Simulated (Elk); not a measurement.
Cell and atoms:

Space group P4/mmm (No. 123). a = 3.198 Å, b = 3.198 Å, c = 3.295 Å, α = 90.00°, β = 90.00°, γ = 90.00°
```json
{"atom": "Hf", "site": "1a", "symmetry": "4/mmm", "x": "0.0000", "y": "0.0000", "z": "0.0000"}
{"atom": "Pt", "site": "1d", "symmetry": "4/mmm", "x": "0.5000", "y": "0.5000", "z": "0.5000"}
```

Q: What crystal do these data define?

A: The formula is HfPt. Strictly the space group is P4/mmm (No. 123, within 0.01 Å). It is a distorted form of a primitive cubic structure, space group Pm-3m (No. 221) within 0.25 Å: caesium chloride (CsCl, B2) type. With Z = 1, the cell contains 1 Hf, 1 Pt.

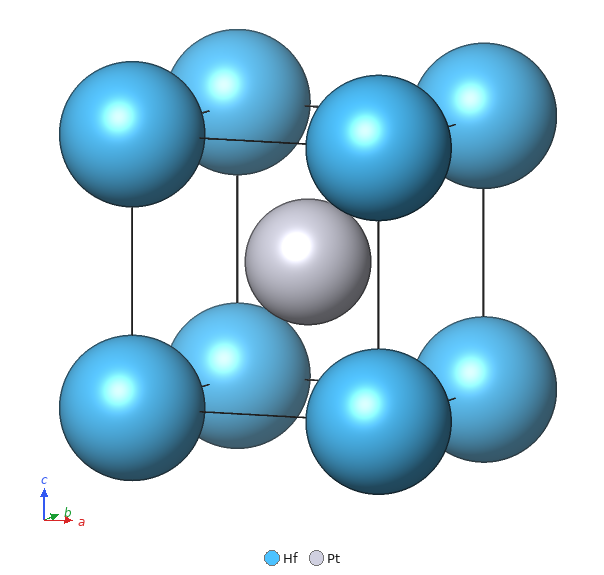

View slightly off an axis, drawn as a spheres-only model. The wireframe shows the unit cell.

The cell started as a structure as deposited in the Crystallography Open Database. The cell was then strained or its atoms displaced on purpose. It was the input of a calculation with Elk.

Run time: a run of the Elk calculation behind this (2 atoms in its input) took 98 s of wall time on one thread (processor not recorded).
